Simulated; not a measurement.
```
Te Pt
1.0
     3.94406    0.00000    0.00000
    -1.97203    3.41565    0.00000
     0.00000    0.00000   20.17684
Te Pt
6 6
Direct
  0.33333 0.66667 0.26374
  0.00000 0.00000 0.59707
  0.66667 0.33333 0.93040
  0.33333 0.66667 0.06960
  0.00000 0.00000 0.40293
  0.66667 0.33333 0.73626
  0.66667 0.33333 0.20270
  0.33333 0.66667 0.53603
  0.00000 0.00000 0.86937
  0.00000 0.00000 0.13063
  0.66667 0.33333 0.46397
  0.33333 0.66667 0.79730
```

Space group R-3m; started from the TePt prototype.

Method: DFT LDA, spin-orbit coupling, plane waves, PAW.

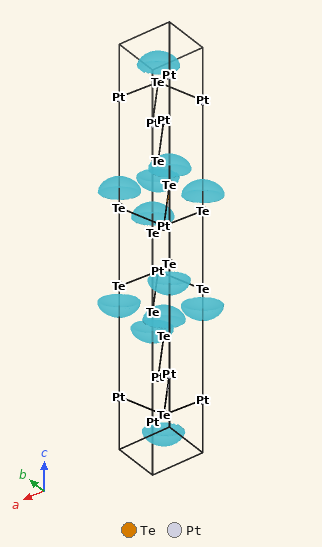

TePt. Isosurface of the electron localisation function at 0.6 (cyan), seen at an oblique angle. Only the valence region is drawn (cores and ρ < 0.01 e/Å³ removed). Sticks mark near contacts.

### What do the ELF domains correspond to?

At this value the surface marks out six lobes on Te, pointing away from the bonds (lone pairs), counted in one cell of 12 atoms. Regions shared between cells count once.

Values along the shortest contacts:
Te–Pt (2.59 Å): the ELF is about 0.45 at the midpoint.

### Does the calculation give a band gap?

It has no gap at the Fermi level in this calculation; for some compounds with open d or f shells that is a failure of the functional, or of the magnetic order tried, and not a property.

Cost: the LDA single point with spin-orbit coupling behind this (4 atoms in its input) took 3.2 min (wall time) on 4 threads of Arm Neoverse V2, with a peak memory of 1.9 GiB. Launch command: `dft run input.yaml --threads 4 --pin off --max-ram 9216MiB --backend cpu --events-out ev --progress --plain --runs-dir out`. The host was shared, and the program was a development build.
